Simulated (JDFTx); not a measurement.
**TaN: single-point calculation (part 1 of 2)**

The run: single-point calculation of TaN (Fm-3m, 2 atoms in the cell). Method and program: Kohn-Sham DFT of a periodic cell, PBE0, PseudoDojo-SR-PBE-0.5-standard, no spin polarisation (JDFTx 1.7.0 (patched build)).

The structure derives from a Materials Project entry.

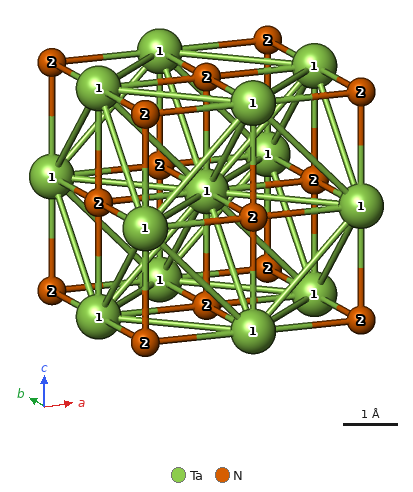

**Figure 1.** The input geometry (ball-and-stick view of the cell 4 times as large as that of the calculation, set on its symmetry axes, seen slightly off an axis; atoms are numbered from 1 in the order of the input). An atom can appear more than once, as a periodic image.

Key numbers

```tsv
quantity	value
outcome	converged
space group (tolerance 0.01 Å)	Fm-3m (225)
electrons treated	18
free energy	−1864.0867 eV
Fermi energy	22.544 eV
gap on the k-point mesh	none (metallic)
pressure	−10.55 GPa
largest force (length of the vector)	under 0.001 eV/Å
hardware	1 thread of Arm Neoverse V2, 24 GiB of memory available, shared host
```

Remarks

Settings chosen away from the usual ones: exact_exchange_share set to 0.3. The settings depart from the standard set-up of this series, which can bear on the numbers. Notes on the run: WARNING: the last solve of the electrons (or of bands or displaced states from it) ended unconverged. Points of doubt noted for this run: coarse mesh. Spin–orbit coupling is left out, which matters for Ta.

Input
```
lattice \
    0.0000000000     4.1787948431     4.1787948431 \
    4.1787948431     0.0000000000     4.1787948431 \
    4.1787948431     4.1787948431     0.0000000000
coords-type Cartesian
ion Ta     4.1787948431     4.1787948431     4.1787948431 1
ion N      0.0000000000     0.0000000000     0.0000000000 1

ion-species pseudo/Ta.upf
ion-species pseudo/N.upf
elec-cutoff 42 336
elec-ex-corr hyb-PBE0
exchange-parameters 0.3
kpoint-folding 2 2 2
elec-smearing Fermi 0.0018374661
elec-n-bands 15
electronic-SCF nIterations 100 energyDiffThreshold 1e-07
electronic-minimize nIterations 30 energyDiffThreshold 1e-7
converge-empty-states yes
forces-output-coords Cartesian

dump-name run.$VAR
dump End Ecomponents EigStats BandEigs Kpoints Forces Stress
```

Launched with:
```bash
jdftx -c 1 -i TaN.in -o TaN.out
```

The program's output
```
*************** JDFTx 1.7.0 (patched build) ***************

Input parsed successfully to the following command list (including defaults):
[... the input with its defaults ...]

---------- Setting up symmetries ----------

Found 48 point-group symmetries of the bravais lattice
Found 48 space-group symmetries with basis
Applied RMS atom displacement 0 bohrs to make symmetries exact.

---------- Initializing the Grid ----------
R =
[            0      4.17879      4.17879  ]
[      4.17879            0      4.17879  ]
[      4.17879      4.17879            0  ]
unit cell volume = 145.943
G =
[  -0.751794   0.751794   0.751794  ]
[   0.751794  -0.751794   0.751794  ]
[   0.751794   0.751794  -0.751794  ]
Minimum fftbox size, Smin = [  52  52  52  ]
Chosen fftbox size, S = [  54  54  54  ]

---------- Initializing tighter grid for wavefunction operations ----------
R =
[            0      4.17879      4.17879  ]
[      4.17879            0      4.17879  ]
[      4.17879      4.17879            0  ]
unit cell volume = 145.943
G =
[  -0.751794   0.751794   0.751794  ]
[   0.751794  -0.751794   0.751794  ]
[   0.751794   0.751794  -0.751794  ]
Minimum fftbox size, Smin = [  36  36  36  ]
Chosen fftbox size, S = [  36  36  36  ]

---------- Exchange Correlation functional ----------
Initalized PBE GGA exchange.
Initalized PBE GGA correlation.
Will include 0.3 x exact exchange.

---------- Setting up pseudopotentials ----------
Width of ionic core gaussian charges (only for fluid interactions / plotting) set to 0

Reading pseudopotential file 'pseudo/Ta.upf':
  'Ta' pseudopotential, 'PBE' functional
  Generated using ONCVPSP code by D. R. Hamann
  13 valence electrons, 4 orbitals, 8 projectors, 1001 radial grid points, with lMax = 3
    5S    l: 0   occupation:  2.0   eigenvalue: -2.682802
    5P    l: 1   occupation:  6.0   eigenvalue: -1.447891
    5D    l: 2   occupation:  3.0   eigenvalue: -0.131962
    6S    l: 0   occupation:  2.0   eigenvalue: -0.200010
  Core radius for overlap checks: 2.22 bohrs.

Reading pseudopotential file 'pseudo/N.upf':
  'N' pseudopotential, 'PBE' functional
  Generated using ONCVPSP code by D. R. Hamann
  5 valence electrons, 2 orbitals, 4 projectors, 1001 radial grid points, with lMax = 1
    2S    l: 0   occupation:  2.0   eigenvalue: -0.682907
    2P    l: 1   occupation:  3.0   eigenvalue: -0.260548
  Core radius for overlap checks: 1.31 bohrs.

Initialized 2 species with 2 total atoms.

Folded 1 k-points by 2x2x2 to 8 k-points.

---------- Setting up k-points, bands, fillings ----------
Reduced to 3 k-points under symmetry.
Computing the number of bands and number of electrons
Calculating initial fillings.
nElectrons:  18.000000   nBands: 15   nStates: 3

----- Setting up reduced wavefunction bases (one per k-point) -----
average nbasis = 1886.125 , ideal nbasis = 1897.366

----- Initializing Supercell corresponding to k-point mesh -----
Lattice vector linear combinations in supercell:
[   2   0   0  ]
[   0   2   0  ]
[   0   0   2  ]
Supercell lattice vectors:
[  0  8.35759  8.35759  ]
[  8.35759  0  8.35759  ]
[  8.35759  8.35759  0  ]

-------- Setting up exchange kernel --------
Creating Wigner-Seitz truncated kernel on k-point supercell with sample count [  76 76 76 ]
Constructing Wigner-Seitz cell: 12 faces (12 quadrilaterals, 0 hexagons)
Gaussian width for range separation: 0.622702 bohrs.
FFT grid for long-range part: [ 80 80 80 ].
Planning fourier transform ... Done.
Computing truncated long-range part in real space ... Done.
Adding short-range part in reciprocal space ... Done.
Splitting supercell kernel to unit-cell with k-points ... Done.

---------- Setting up exact exchange ----------
Optimizing transforms to minimize k-point pairs ... done (1360 steps).
Reduced 64 k-pairs to 38 under symmetries.
Transforms per reduced k-pair: 1 min, 8 max, 4.2 mean.

---------- Setting up ewald sum ----------
Optimum gaussian width for ewald sums = 1.897936 bohr.
Real space sum over 1331 unit cells with max indices [  5  5  5  ]
Reciprocal space sum over 2197 terms with max indices [  6  6  6  ]

---------- Allocating electronic variables ----------
Initializing wave functions:  linear combination of atomic orbitals
Note: number of bands (15) exceeds available atomic orbitals (14)
Initializing semi-local functional for LCAO:
Initalized PBE GGA exchange.
Initalized PBE GGA correlation.
Ta pseudo-atom occupations:   s ( 2 2 )  p ( 6 )  d ( 3 )
N pseudo-atom occupations:   s ( 2 )  p ( 3 )
	FillingsUpdate:  mu: +0.805305899  nElectrons: 18.000000
LCAOMinimize: Iter:   0  F: -70.6601529138741142  |grad|_K:  4.743e-02  alpha:  1.000e+00
	FillingsUpdate:  mu: +0.822698665  nElectrons: 18.000000
LCAOMinimize: Iter:   1  F: -70.8014039186702178  |grad|_K:  1.512e-02  alpha:  2.279e-01  linmin: -4.658e-01  cgtest:  1.370e+00
LCAOMinimize: Encountered beta<0, resetting CG.
[... 5 lines of inner loops ...]
LCAOMinimize: Iter:   4  F: -70.8351839930764129  |grad|_K:  2.422e-06  alpha:  4.535e-01  linmin: -2.666e-05  cgtest:  4.759e-04
	FillingsUpdate:  mu: +0.820685025  nElectrons: 18.000000
LCAOMinimize: Iter:   5  F: -70.8351839949972089  |grad|_K:  1.438e-08  alpha:  9.709e-01  linmin:  4.687e-02  cgtest: -1.497e-01
LCAOMinimize: Converged (|Delta F|<1.000000e-06 for 2 iters).

-------- Electronic minimization -----------
Will mix electronic density at each iteration.
Constructing ACE exchange operator ... done.

	FillingsUpdate:  mu: +0.820685025  nElectrons: 18.000000
	FillingsUpdate:  mu: +0.844391242  nElectrons: 18.000000
SCF: Cycle:  0   F: -68.502121928322765   dF: -1.271e-01   |Residual|: 1.647e-01   |deigs|: 7.503e-02
	FillingsUpdate:  mu: +0.830074627  nElectrons: 18.000000
SCF: Cycle:  1   F: -68.505387829653387   dF: -3.266e-03   |Residual|: 4.579e-02   |deigs|: 1.753e-02
	FillingsUpdate:  mu: +0.826814498  nElectrons: 18.000000
SCF: Cycle:  2   F: -68.503478191089982   dF: +1.910e-03   |Residual|: 1.162e-02   |deigs|: 8.292e-03
	FillingsUpdate:  mu: +0.826395420  nElectrons: 18.000000
SCF: Cycle:  3   F: -68.503078976070753   dF: +3.992e-04   |Residual|: 2.754e-03   |deigs|: 3.056e-03
	FillingsUpdate:  mu: +0.826319285  nElectrons: 18.000000
SCF: Cycle:  4   F: -68.503030660032906   dF: +4.832e-05   |Residual|: 5.504e-04   |deigs|: 1.108e-04
	FillingsUpdate:  mu: +0.826359842  nElectrons: 18.000000
SCF: Cycle:  5   F: -68.503056057402830   dF: -2.540e-05   |Residual|: 1.977e-04   |deigs|: 6.593e-05
	FillingsUpdate:  mu: +0.826376712  nElectrons: 18.000000
SCF: Cycle:  6   F: -68.503063073946521   dF: -7.017e-06   |Residual|: 3.583e-05   |deigs|: 2.122e-05
	FillingsUpdate:  mu: +0.826380414  nElectrons: 18.000000
SCF: Cycle:  7   F: -68.503066928842557   dF: -3.855e-06   |Residual|: 2.299e-05   |deigs|: 3.443e-06
	FillingsUpdate:  mu: +0.826377233  nElectrons: 18.000000
SCF: Cycle:  8   F: -68.503066922712009   dF: +6.131e-09   |Residual|: 7.504e-06   |deigs|: 4.552e-06
	FillingsUpdate:  mu: +0.826376183  nElectrons: 18.000000
SCF: Cycle:  9   F: -68.503068897658636   dF: -1.975e-06   |Residual|: 1.413e-05   |deigs|: 1.194e-06
	FillingsUpdate:  mu: +0.826376318  nElectrons: 18.000000
SCF: Cycle: 10   F: -68.503068956127066   dF: -5.847e-08   |Residual|: 1.351e-05   |deigs|: 2.300e-07
	FillingsUpdate:  mu: +0.826375851  nElectrons: 18.000000
SCF: Cycle: 11   F: -68.503067924899142   dF: +1.031e-06   |Residual|: 1.418e-05   |deigs|: 5.081e-06
	FillingsUpdate:  mu: +0.826374206  nElectrons: 18.000000
SCF: Cycle: 12   F: -68.503067284563755   dF: +6.403e-07   |Residual|: 1.800e-05   |deigs|: 1.792e-06
	FillingsUpdate:  mu: +0.826374929  nElectrons: 18.000000
SCF: Cycle: 13   F: -68.503067518472861   dF: -2.339e-07   |Residual|: 8.254e-06   |deigs|: 2.157e-06
	FillingsUpdate:  mu: +0.826374874  nElectrons: 18.000000
SCF: Cycle: 14   F: -68.503067493942936   dF: +2.453e-08   |Residual|: 8.973e-06   |deigs|: 1.821e-07
	FillingsUpdate:  mu: +0.826376531  nElectrons: 18.000000
SCF: Cycle: 15   F: -68.503069071825166   dF: -1.578e-06   |Residual|: 1.484e-05   |deigs|: 4.690e-06
	FillingsUpdate:  mu: +0.826375967  nElectrons: 18.000000
SCF: Cycle: 16   F: -68.503068870330864   dF: +2.015e-07   |Residual|: 8.525e-06   |deigs|: 1.393e-06
	FillingsUpdate:  mu: +0.826375752  nElectrons: 18.000000
SCF: Cycle: 17   F: -68.503068789071790   dF: +8.126e-08   |Residual|: 5.906e-06   |deigs|: 5.180e-07
	FillingsUpdate:  mu: +0.826375342  nElectrons: 18.000000
SCF: Cycle: 18   F: -68.503068633503020   dF: +1.556e-07   |Residual|: 2.323e-06   |deigs|: 9.728e-07
	FillingsUpdate:  mu: +0.826375389  nElectrons: 18.000000
SCF: Cycle: 19   F: -68.503068646507160   dF: -1.300e-08   |Residual|: 2.514e-06   |deigs|: 9.580e-08
	FillingsUpdate:  mu: +0.826375396  nElectrons: 18.000000
SCF: Cycle: 20   F: -68.503067966385260   dF: +6.801e-07   |Residual|: 1.768e-06   |deigs|: 6.956e-08
	FillingsUpdate:  mu: +0.826375372  nElectrons: 18.000000
SCF: Cycle: 21   F: -68.503067955606340   dF: +1.078e-08   |Residual|: 1.940e-06   |deigs|: 2.587e-08
	FillingsUpdate:  mu: +0.826375404  nElectrons: 18.000000
SCF: Cycle: 22   F: -68.503067966607844   dF: -1.100e-08   |Residual|: 1.684e-06   |deigs|: 8.069e-08
	FillingsUpdate:  mu: +0.826375511  nElectrons: 18.000000
SCF: Cycle: 23   F: -68.503068011364917   dF: -4.476e-08   |Residual|: 9.268e-07   |deigs|: 2.168e-07
SCF: Converged (|Delta E|<1.000000e-07 for 2 iters).

	FillingsUpdate:  mu: +0.826375511  nElectrons: 18.000000
VxxLoop: Iter:  0   F: -68.503068011364917   dF: -1.281e-01
Constructing ACE exchange operator ... done.

	FillingsUpdate:  mu: +0.830934730  nElectrons: 18.000000
SCF: Cycle:  0   F: -68.506585396712651   dF: -3.517e-03   |Residual|: 2.431e-02   |deigs|: 1.257e-02
	FillingsUpdate:  mu: +0.830934577  nElectrons: 18.000000
SCF: Cycle:  1   F: -68.506640326815827   dF: -5.493e-05   |Residual|: 2.522e-02   |deigs|: 4.384e-06
	FillingsUpdate:  mu: +0.830934663  nElectrons: 18.000000
SCF: Cycle:  2   F: -68.506643313373218   dF: -2.987e-06   |Residual|: 2.529e-02   |deigs|: 6.994e-07
	FillingsUpdate:  mu: +0.830934655  nElectrons: 18.000000
SCF: Cycle:  3   F: -68.506644355880098   dF: -1.043e-06   |Residual|: 2.536e-02   |deigs|: 2.731e-07
	FillingsUpdate:  mu: +0.830934691  nElectrons: 18.000000
SCF: Cycle:  4   F: -68.506644870571549   dF: -5.147e-07   |Residual|: 2.537e-02   |deigs|: 2.404e-07
	FillingsUpdate:  mu: +0.830934568  nElectrons: 18.000000
SCF: Cycle:  5   F: -68.506645146334137   dF: -2.758e-07   |Residual|: 2.538e-02   |deigs|: 1.566e-07
	FillingsUpdate:  mu: +0.830934434  nElectrons: 18.000000
SCF: Cycle:  6   F: -68.506645260076709   dF: -1.137e-07   |Residual|: 2.539e-02   |deigs|: 2.807e-07
	FillingsUpdate:  mu: +0.830934380  nElectrons: 18.000000
SCF: Cycle:  7   F: -68.506645370616354   dF: -1.105e-07   |Residual|: 2.539e-02   |deigs|: 1.836e-07
	FillingsUpdate:  mu: +0.830934439  nElectrons: 18.000000
SCF: Cycle:  8   F: -68.506645389545042   dF: -1.893e-08   |Residual|: 2.539e-02   |deigs|: 2.098e-07
	FillingsUpdate:  mu: +0.830934437  nElectrons: 18.000000
SCF: Cycle:  9   F: -68.506645422423702   dF: -3.288e-08   |Residual|: 2.539e-02   |deigs|: 4.947e-08
SCF: Converged (|Delta E|<1.000000e-07 for 2 iters).

	FillingsUpdate:  mu: +0.830934437  nElectrons: 18.000000
VxxLoop: Iter:  1   F: -68.506645422423702   dF: -3.577e-03
Constructing ACE exchange operator ... done.
```
